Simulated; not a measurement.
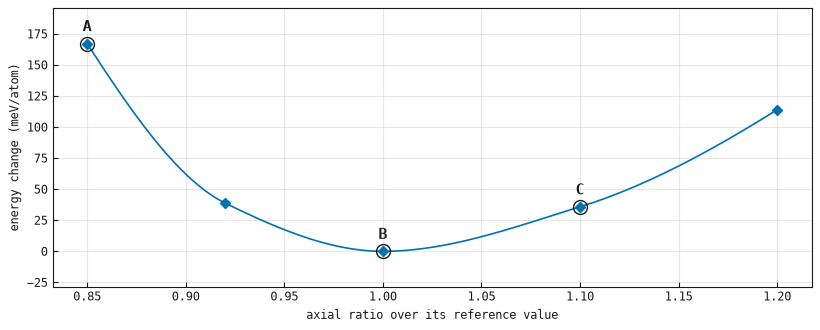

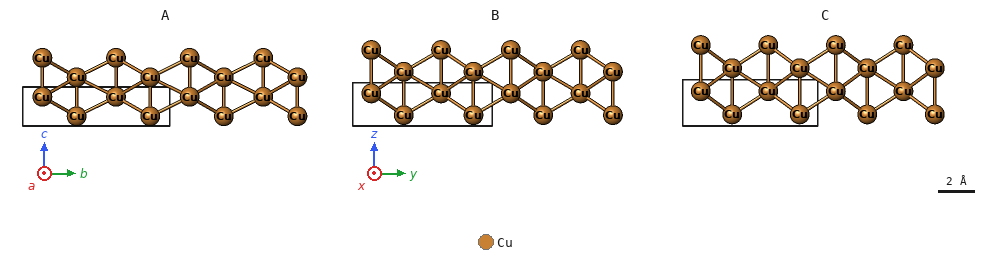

Energy scan for a crystal of Cu (Cmcm), in which the ratio of the cell's length along z to its lengths across, counted as 1 for the reference, is changed at fixed volume (a c/a path), with the atoms kept at their fractional coordinates. x, y and z are the Cartesian axes of the input. The lettered frames are marked on the plot. A ball-and-stick model of the conventional cell (2 times the calculation's cell), repeated 1 × 1 × 1 with one cell outlined, repeated 2 × 2 × 2 with one cell outlined, seen along the a axis. Lengths and directions refer to the drawn axes.

Level of theory: DFT r2SCAN, scalar-relativistic, plane waves, PAW. Set-up: plane-wave cutoff 500 eV; k-point mesh 22 × 22 × 22; occupations gaussian; smearing width 0.15 eV; no spin polarisation. Energies (free energies at the smearing named) are counted from the cell as listed in its source, which wasn't relaxed.

Question: What does the scan show?

Answer: Of the computed points the lowest is at the relative ratio 1.00, 0.0 meV/atom. At the ends of the scan the energy is 167.2 meV/atom (0.85) and 114.0 meV/atom (1.20). The distortion keeps the space group Cmcm. At the relative ratio 1.20 the cell of the drawing goes a 2.437 → 2.293 Å, b 7.953 → 7.484 Å, c 2.475 → 2.795 Å.

The computed points:

```tsv
axial ratio over its reference value	energy change (meV/atom)
0.85	167.2
0.92	38.8
1.00	0.0
1.10	35.8
1.20	114.0
```

Cost: 4 of the runs behind this (r2SCAN single point; inputs of 2 atoms) took 3.5 to 4.7 min of wall time each, on one thread of Intel Xeon at 2.5 GHz (Skylake/Cascade Lake). Launch command: `dft run input.yaml --threads 1 --pin off --max-ram 2560MiB --backend cpu --events-out ev --progress --plain --runs-dir out`. The hosts were shared, and the program was a development build.
